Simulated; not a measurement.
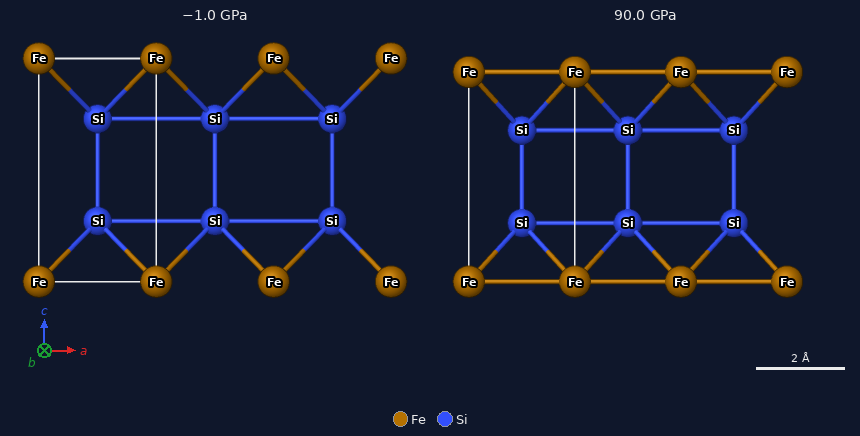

Crystalline FeSi2 (set up in P4/mmm), relaxed (cell and atoms) at several target pressures. The picture shows the first and the last member. A ball-and-stick model of the cell of the calculation, repeated 3 × 1 × 1 with one cell outlined, seen along the b axis.

Computed with an electronic-structure code: DFT r2SCAN, scalar-relativistic, plane waves, PAW. (plane-wave cutoff 500 eV; k-point mesh 16 × 16 × 8 at −1.0 to 25.0, 16 × 16 × 10 at 50.0, 18 × 18 × 10 at 90.0 GPa; occupations gaussian; smearing width 0.1 eV; collinear spin; cell and atoms relaxed; force threshold 0.008 eV/Å)

```
pressure (GPa)  volume (Å³/atom)  a (Å)  c (Å)
          −1.0            12.305  2.688  5.109
           0.0            12.241  2.682  5.104
           1.0            12.177  2.677  5.099
           4.0            11.999  2.661  5.082
          12.0            11.587  2.626  5.042
          25.0            11.051  2.579  4.984
          50.0                 ?      ?      ?
          90.0             9.426  2.428  4.798
```

Q: Estimate the missing row from the others, and compare with the calculation.

A: Murnaghan's form V = V₀(1 + B′P/B₀)^(−1/B′), with V₀ = 12.241 Å³ from the row at zero pressure, fits the other rows with B₀ = 197 GPa and B′ = 3.93 (largest miss 0.008 Å³). At 50.0 GPa it gives 12.241 × (1 + 3.93 × 50.0/197)^(−1/3.93) = 10.265 Å³ per atom. The calculation gives 10.280 Å³/atom (a = 2.509 Å, c = 4.898 Å). The estimate is 0.015 Å³/atom too low. From the first member to the last: Si–Si 2.688 → 2.428 Å, Fe–Fe 2.688 → 2.428 Å, Si–Si 2.342 → 2.125 Å.

The whole series:

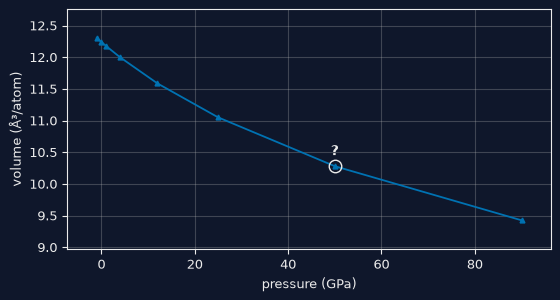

Whether another phase lies lower wasn't checked.

Time and hardware: 8 of the runs behind this (inputs of 3 atoms) took 92 s to 6.7 min of wall time each (median 1.9 min), on one thread of Intel Xeon 6975P-C (Granite Rapids) or Intel Xeon at 2.5 GHz (Skylake/Cascade Lake). Of these: r2SCAN cell relaxation, 6.7 min. Launch command: `dft run input.yaml --threads 1 --pin off --max-ram 2560MiB --backend cpu --events-out ev --progress --plain --runs-dir out`. The hosts were shared with other jobs. The program was a development build.
